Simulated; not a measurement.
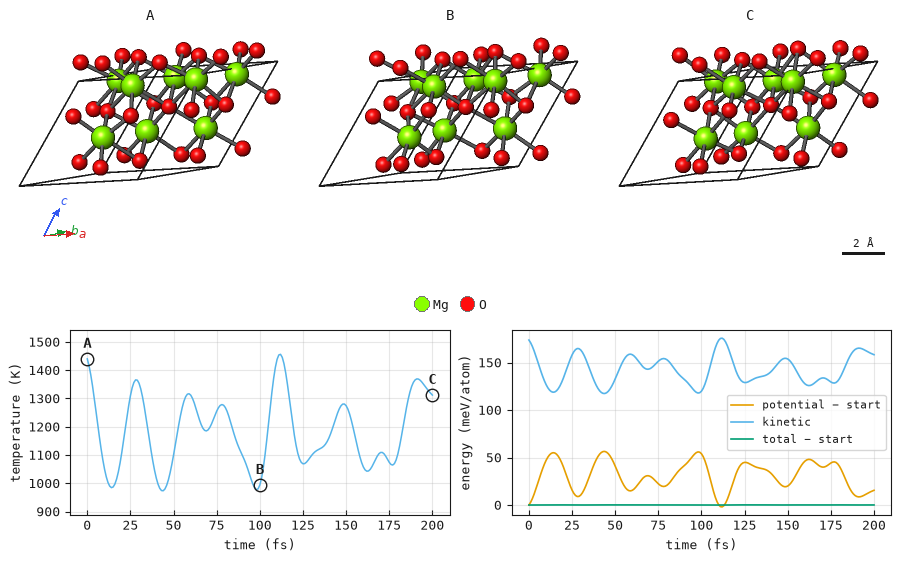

A Born-Oppenheimer molecular dynamics run of MgO with a Mg vacancy (15 atoms in the cell, charge -2), 200 fs long. It starts from the last geometry of an earlier run, with fresh velocities. Frames (A at 0 fs, B at 100 fs, C at 200 fs) and the history of the run. A ball-and-stick model of the reduced simulation cell, seen from a free direction. Bonds to atoms that aren't drawn are left out. Lengths and directions refer to the drawn axes.

Method: DFT PBE, scalar-relativistic, plane waves, PAW. Set-up: plane-wave cutoff 420 eV; k-point mesh 2 × 2 × 2; Fermi-Dirac smearing 0.002 eV; low-accuracy preset; constant energy (NVE); velocities drawn for 1440 K; time step 1 fs.

Input file:
```yaml
accuracy: low
crystal:
  lattice:
    - [0.0, 4.133, 4.133]
    - [4.133, 0.0, 4.133]
    - [4.133, 4.133, 0.0]
  atoms:
    - { symbol: Mg, position: [-0.01051944, 0.04452952, -0.05130198] }
    - { symbol: O, position: [0.21637283, 0.2992322, 0.17724852] }
    - { symbol: O, position: [0.20399157, 0.30939235, 0.66209571] }
    - { symbol: Mg, position: [0.00201423, 0.54104016, -0.06442221] }
    - { symbol: O, position: [0.2657912, 0.77824308, 0.18102708] }
    - { symbol: Mg, position: [-0.0205453, 0.56448594, 0.42086562] }
    - { symbol: O, position: [0.26554974, 0.78769619, 0.67410971] }
    - { symbol: Mg, position: [0.47495423, 0.0304221, -0.075215] }
    - { symbol: O, position: [0.72802819, 0.31025338, 0.15774889] }
    - { symbol: Mg, position: [0.48364848, 0.01195448, 0.43165834] }
    - { symbol: O, position: [0.7164934, 0.31053718, 0.67418023] }
    - { symbol: Mg, position: [0.49242919, 0.52107855, -0.05728484] }
    - { symbol: O, position: [0.72903096, 0.82712911, 0.15326262] }
    - { symbol: Mg, position: [0.50663463, 0.5273707, 0.42582648] }
    - { symbol: O, position: [0.74825017, 0.81224854, 0.64781115] }
total_charge: -2
basis:
  ecutwfc: 420.0
kpoints:
  mp_grid: { grid: [2, 2, 2] }
hamiltonian:
  xc: pbe
scf:
  occupations: { method: fermi_dirac, width: 0.002 }
  lower_state_search: "off"
md:
  timestep: 1
  n_steps: 200
  ensemble: nve
  temperature: 1440.0
  initial_velocities: maxwell_boltzmann
  seed: 458487
```

Launched with:
```bash
dft run input.yaml --threads 1 --pin off --max-ram 3072MiB --backend cpu --events-out ev --progress --plain --runs-dir out
```

What do the frames and curves show?

Answer. Root-mean-square distances from the starting positions over the second half, with the common drift of all atoms taken out: O 0.23 Å, Mg 0.19 Å. That is small against the typical shortest distance between atoms in the first frame, about 1.9 Å: the atoms vibrate about their sites and the arrangement holds. The mean temperature in the second half is 1195 K (standard deviation 121 K). The potential energy in the second half lies on average 29.7 meV per atom above the first frame.

Limits of the set-up: the program's low-accuracy preset was used; the periodic images lie only 5.8 Å apart, so the values are limited by the cell's size; the cell is charged, on a uniform background, and energies carry no finite-size correction.

Cost: 7.3 min on 1 thread of Arm Neoverse V2 (shared host), peak memory 0.46 GiB.
